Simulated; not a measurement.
Consider BaTiO3.

The calculation's input:

```
crystal:
  lattice:
    - [3.9855, 0.0, 0.0]
    - [0.0, 2.8369, 2.84515]
    - [0.0, -2.8369, 2.84515]
  atoms:
    - { symbol: Ba, position: [0.0, 0.0, 0.0] }
    - { symbol: Ti, position: [0.5, 0.5124, 0.5124] }
    - { symbol: O, position: [0.5, 0.99184, 0.50524] }
    - { symbol: O, position: [0.5, 0.50524, 0.99184] }
    - { symbol: O, position: [0.0, 0.4874, 0.4874] }
hamiltonian:
  xc: pbe
  pseudopotentials: { kind: paw }
kpoints:
  mp_grid: { grid: [7, 7, 7] }
scf:
  occupations: { method: fermi_dirac, width: 0.05 }
basis:
  ecutwfc: "350 eV"
output:
  forces: true
  stress: true
  eigenvalues: true
  write_density: true
  write_potential: true
  elf: true
  volumetric_format: npy
```

Run with:

```sh
dft run input.yaml --threads 2 --pin off --max-ram 5632MiB --backend cpu --events-out ev --progress --plain --runs-dir out
```

Below, planes, directions and counts refer to the conventional cell (a = 3.99 Å, b = 5.67 Å, c = 5.69 Å, α = 90.00°, β = 90.00°, γ = 90.00°).

Space group Amm2; computed pressure about 2 GPa in this cell; the program warned that the cutoff is below the recommended one.

Method: Kohn-Sham DFT of a periodic cell, PBE, built-in PAW.

What can the converged valence pseudo-density and electron localisation function tell about the bonding?

Ba–O (2.77 Å): the density is about 0.22 e/Å³ at the midpoint; the ELF is about 0.15 at the midpoint: an ionic contact with no shared pair.
Ti–O (2.00 Å): the density is about 0.63 e/Å³ at the midpoint; the ELF peaks at about 0.80 in the valence shell of O, 0.6 Å from its nucleus, and is about 0.20 at the midpoint (no localised pair shows between them).
Ba–O (2.92 Å): the density is about 0.16 e/Å³ at the midpoint; the ELF is about 0.10 at the midpoint (a largely ionic contact).

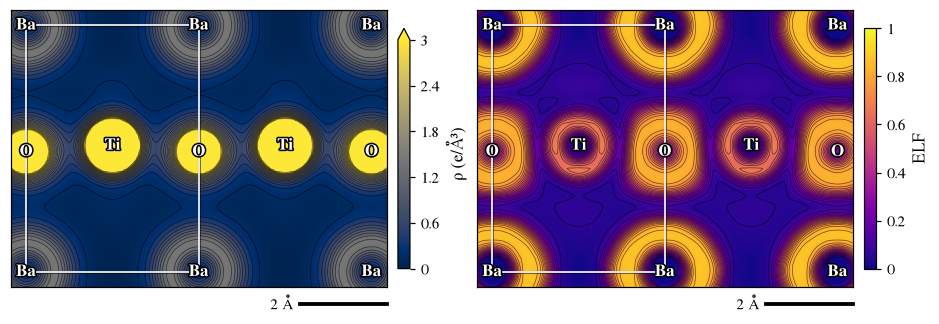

Computed valence pseudo-density and electron localisation function on the (010) plane of the conventional cell, in this order. 

The density is the valence pseudo-density of a PAW calculation; it isn't the true density close to the nuclei.

Time and hardware: the PBE single point behind this (5 atoms in its input) took 6.2 s (wall time) on 2 threads of Arm Neoverse V1, with a peak memory of 0.4 GiB. The host was shared, and the program was a development build.
